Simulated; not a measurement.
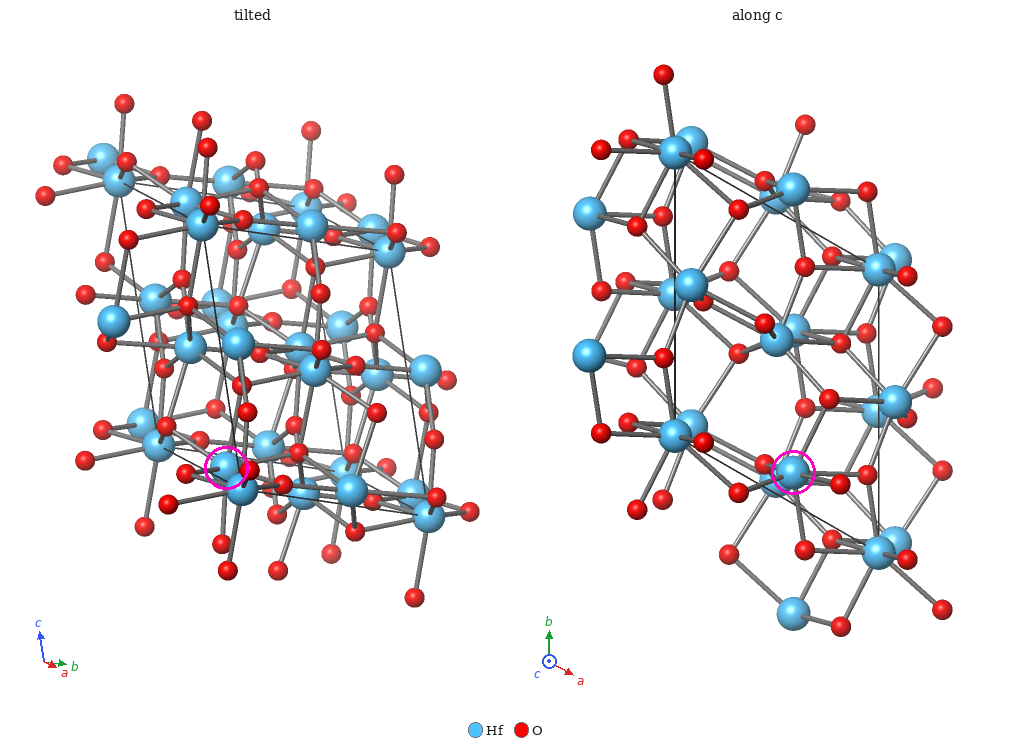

Ball-and-stick model, viewed slightly off an axis and along the c axis. One simulation cell is framed, with atoms on its boundary repeated. Outside the box, the atoms bonded to those within are drawn.

Edges and angles: a = 6.783 Å, b = 7.335 Å, c = 7.335 Å, α = 90.57°, β = 116.24°, γ = 116.24°.

Connected in the drawing: Hf–O up to 2.60 Å (cut-off distances).

The composition is Hf8O15.

**How far does the bonding extend?**

The bonds build a three-dimensional framework.

**Which atom does the ring mark, and what are its neighbours?**

It is a hafnium atom, bonded to six O at about 2.0 to 2.3 Å.

The structure comes from a structure listed in the Materials Project, repeated into a supercell with a point defect put in. The atoms were relaxed in a fixed cell with DFT PBE, scalar-relativistic, plane waves, PAW.

Run time: the PBE relaxation behind this (23 atoms in its input) took 81 s (wall time) on 8 threads of Arm Neoverse V1, with a peak memory of 2.1 GiB. The host was shared with other jobs. The program was a development build.
